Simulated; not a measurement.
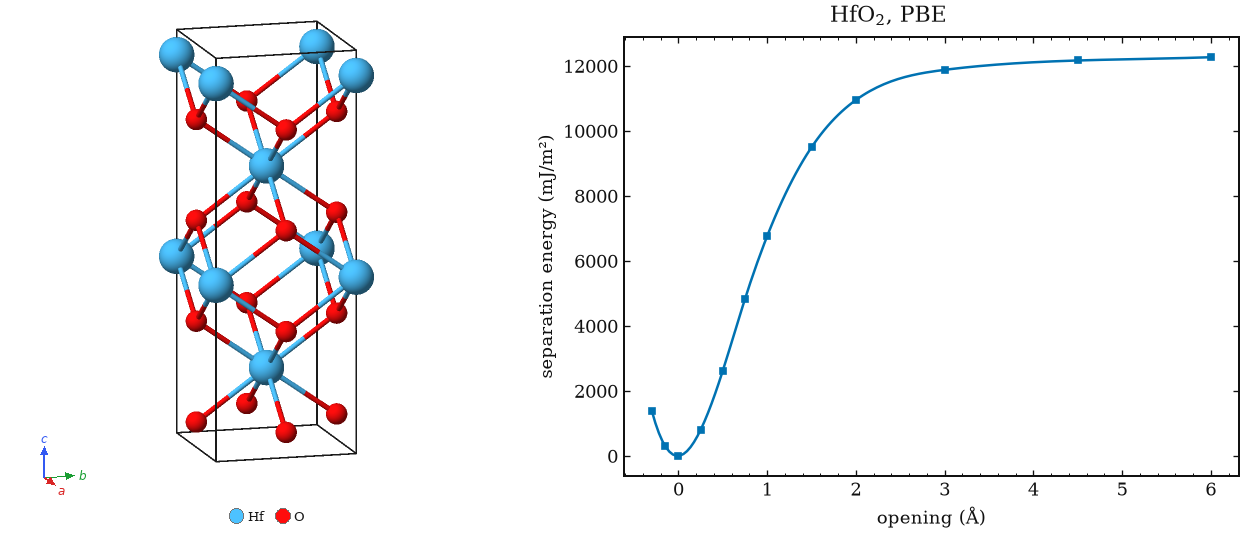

The figure shows the separation energy against opening for HfO₂, space group Fm-3m (No. 225). The cell is drawn beside the plot.

The given structure:
```
CELL_PARAMETERS angstrom
-2.55750 -2.55750 0.00000
2.55750 -2.55750 0.00000
0.00000 0.00000 10.23000
ATOMIC_POSITIONS crystal
Hf 0.00000 0.00000 0.93750
Hf 0.50000 0.50000 0.18750
Hf 0.00000 0.00000 0.43750
Hf 0.50000 0.50000 0.68750
O 0.50000 0.00000 0.06250
O 0.00000 0.50000 0.31250
O 0.50000 0.00000 0.56250
O 0.00000 0.50000 0.81250
O 0.50000 0.00000 0.31250
O 0.00000 0.50000 0.56250
O 0.50000 0.00000 0.81250
O 0.00000 0.50000 0.06250
```

Computed with an electronic-structure code: rigid opening of a crystal across a plane by lengthening cell vector c along the normal, one cut a cell, unrelaxed, by plane-wave density functional theory with PAW datasets, free energies less that of the undisturbed cell; scalar-relativistic. Level: PBE, no spin polarisation.

- wave cutoff: 420 eV
- k mesh: 6×6×3
- occupations: Gaussian
- smearing width: 0.05 eV
- k shift: (0, 0, 0) (mesh steps)
- start: as given
- height of the cut: 0 (fraction of cell vector c)

From this curve and the settings, what does the calculation give for the traction and gap on the k mesh at the same points?

The traction goes from −102 GPa at opening −0.30 Å to 0 GPa at 6.00 Å, not monotonically, with a high of 87 GPa at 0.75 Å. The gap on the k mesh is closed at 6 of the 12 points and is largest, 3.720 eV, at 0.00 Å.

| opening (Å) | traction (GPa) | gap on the k mesh (eV) |
| --- | --- | --- |
| −0.30 | −102 | 2.518 |
| −0.15 | −44 | 3.281 |
| 0.00 | 2 | 3.720 |
| 0.25 | 57 | 2.420 |
| 0.50 | 85 | 0.673 |
| 0.75 | 87 | 0.065 |
| 1.00 | 68 | 0.000 |
| 1.50 | 41 | 0.000 |
| 2.00 | 19 | 0.000 |
| 3.00 | 4 | 0.000 |
| 4.50 | 1 | 0.000 |
| 6.00 | 0 | 0.000 |

Caveats: gap closes along the scan on a mesh chosen for the insulator; odd k mesh can miss points on the zone edge; reference crystal is not relaxed.

Cost: 12 of the runs behind this (PBE single point; inputs of 12 atoms) took 5.7 to 33 s of wall time each (median 15 s), on 2 threads of Arm Neoverse V2 or Intel Xeon Platinum 8488C (Sapphire Rapids). Launch command: `dft run input.yaml --threads 2 --pin off --max-ram 5120MiB --backend cpu --events-out ev --progress --plain --runs-dir out`. The hosts were shared, so the times are rough. The program was a development build.
